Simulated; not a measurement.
Input of the run:

```yaml
crystal:
  lattice:
    - [3.9855, 0.0, 0.0]
    - [0.0, 2.8369, 2.84515]
    - [0.0, -2.8369, 2.84515]
  atoms:
    - { symbol: Ba, position: [0.0, 0.0, 0.0] }
    - { symbol: Ti, position: [0.5, 0.5124, 0.5124] }
    - { symbol: O, position: [0.5, 0.99184, 0.50524] }
    - { symbol: O, position: [0.5, 0.50524, 0.99184] }
    - { symbol: O, position: [0.0, 0.4874, 0.4874] }
hamiltonian:
  xc: pbe
  pseudopotentials: { kind: paw_fr }
magnetization:
  noncollinear: true
  spin_orbit: true
kpoints:
  mp_grid: { grid: [7, 7, 7] }
  band_path:
    path:
      - [[0.0, 0.0, 0.0], [0.0, 0.4985522663, -0.4985522663], [0.0, 0.0, -0.5], [-0.5, 0.0, -0.5], [-0.5, 0.4985522663, -0.4985522663], [-0.5, 0.0, 0.0], [0.0, 0.0, 0.0], [0.0, -0.5, -0.5], [0.0, -0.4985522663, -0.5014477337], [-0.5, -0.4985522663, -0.5014477337], [-0.5, -0.5, -0.5], [0.0, -0.5, -0.5]]
      - [[-0.5, 0.0, 0.0], [-0.5, -0.5, -0.5]]
    npoints: 14
scf:
  occupations: { method: fermi_dirac, width: 0.05 }
  n_extra_bands: 12
output:
  forces: true
  stress: true
  eigenvalues: true
  fatbands: true
```

System: BaTiO₃, space group Amm2 (No. 38), 5 atoms in the primitive cell.

Method: PBE, built-in PAW, spin-orbit coupling, no magnetisation, 7×7×7 k mesh, 420 eV cutoff.

What does the calculation give for the electronic structure? The path is Γ–X–S–R–A–Z–Γ–Y–X1–A1–T–Y|Z–T.

The material is gapped. The gap along this path is 1.91 eV and indirect, from the valence-band top at A to the conduction-band bottom at Γ; the smallest direct gap is 2.05 eV, at Γ. At R the top valence band lies only 0.05 eV lower. The top valence band spans 1.0 eV and the lowest conduction band 2.3 eV. The direct gaps are 2.83 eV at S, 3.69 eV at X and 3.69 eV at X1.

LDA, GGA and most meta-GGA functionals understate gaps. In reduced coordinates of the cell that was run, X is (0, 0.499, −0.499), S is (0, 0, −0.5), R is (−0.5, 0, −0.5), A is (−0.5, 0.499, −0.499), Z is (−0.5, 0, 0), Y is (0, −0.5, −0.5), X1 is (0, −0.499, −0.501), A1 is (−0.5, −0.499, −0.501) and T is (−0.5, −0.5, −0.5).

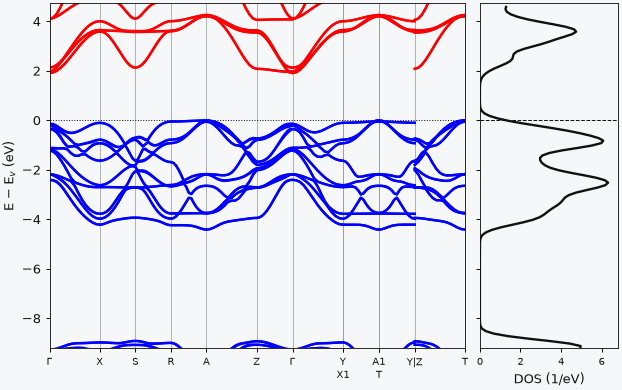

Band structure and density of states. Energies are counted from the top of the valence band. The DOS curve is built from the levels of the k mesh with Gaussians 0.55 eV wide, which also blur the band edges; ripples of that width can come from the mesh.

Run time: the PBE band structure with spin-orbit coupling behind this (5 atoms in its input) took 2 min of wall time on 2 threads of Arm Neoverse V1, with a peak memory of 0.83 GiB. The command was `dft run input.yaml --threads 2 --pin off --max-ram 5632MiB --backend cpu --events-out ev --progress --plain --runs-dir out`. The host was shared with other jobs. The program was a development build.
